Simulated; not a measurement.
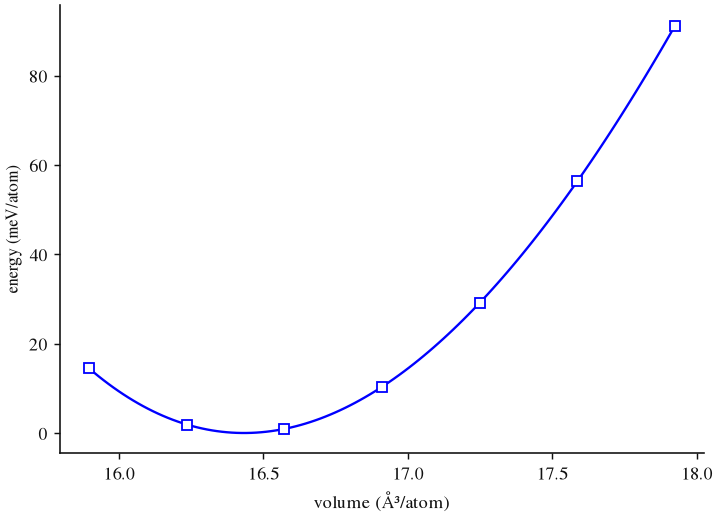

**Figure.** Energy against volume for NbW, space group Cmmm (No. 65).

A third-order Birch–Murnaghan fit gives V0 = 16.43 Å³/atom, B0 = 250 GPa and B′ = 4.1. The energy is 14.49 meV/atom at volume 15.90 Å³/atom and 91.23 meV/atom at 17.93 Å³/atom; the lowest computed point is at volume 16.57 Å³/atom (0.91 meV/atom).

How it was computed, with an electronic-structure code: plane-wave DFT, no spin polarisation; energies at scaled volumes of the given cell, shape and fractions fixed, counted from the fit's minimum, third-order Birch-Murnaghan fit. Level: PBEsol.

| setting | value |
| --- | --- |
| k mesh | 10×10×6 |
| occupations | Fermi–Dirac |
| smearing width | 0.05 eV |
| potentials | built-in PAW |
| wave cutoff | 420 eV |
| density cutoff | 1680 eV |

Cell as given: a = 2.790 Å, b = 2.790 Å, c = 4.598 Å, α = 90.00°, β = 90.00°, γ = 109.14°; 2 atoms.

Note: the atomic fractions, and in a volume scan the shape, are frozen while scaling, which makes layered, chain and framework solids too stiff.

Run time: a run of the PBEsol equation of state behind this (2 atoms in its input) took 28 s (wall time) on one thread of Intel Xeon at 2.3 GHz. The host was shared, and the program was a development build.
